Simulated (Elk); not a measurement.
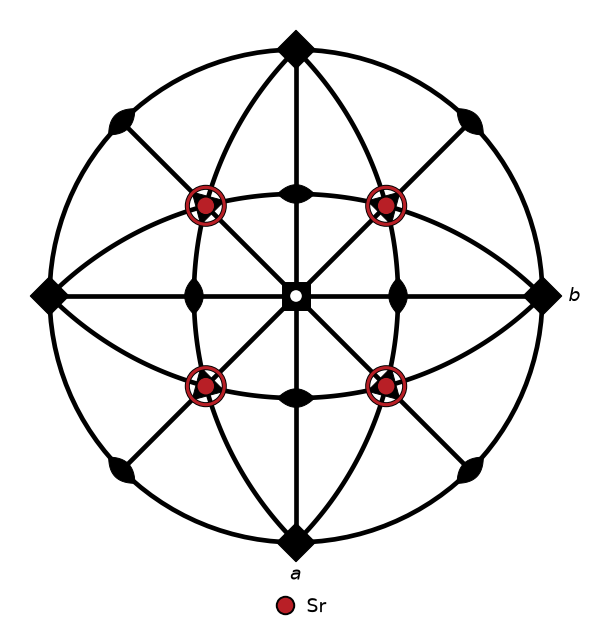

Crystal: Sr, a calculation's input that goes back to an entry of the Crystallography Open Database (an earlier step may have relaxed or displaced it). Directions from one strontium atom at (0, 0, 0) to its bonded neighbours, in stereographic projection down c (filled: above the plane of the page or in it, open: below). Geometry calculated from the standardised cell; symmetry tolerance 0.002 Å.

Neighbours are counted up to 4.70 Å for Sr. The symmetry elements of the site are drawn in: heavy lines are mirror planes (a heavy rim: a mirror in the plane of the page); lens, triangle, square and hexagon are 2-, 3-, 4- and 6-fold axes, a lens in an open square is −4, a triangle in an open hexagon −6; thin dashed diameters join the ends of axes that lie in the page; a small open circle marks inversion.

```
CELL_PARAMETERS angstrom
4.85000 0.00000 0.00000
0.00000 4.85000 0.00000
0.00000 0.00000 4.85000
ATOMIC_POSITIONS crystal
Sr 0.00000 0.00000 0.00000
Sr 0.50000 0.50000 0.50000
```

How many neighbours are there, and at what angles?

8: 8 Sr at 4.20 Å. Angles between bonds: 71° (12×), 109° (12×), 180° (4×).

What is the site's symmetry in the crystal?

Point group m-3m (Oh), order 48: three fourfold axes, four threefold axes, six twofold axes, nine mirror planes, an inversion centre. In Im-3m, No. 229 this is Wyckoff position 2a.

Time and hardware: a run of the calculation behind this took 57 s on one thread of Arm Neoverse N1. Launch command: `OMP_NUM_THREADS=1 elk`. The host was shared with other jobs, which can slow a run.
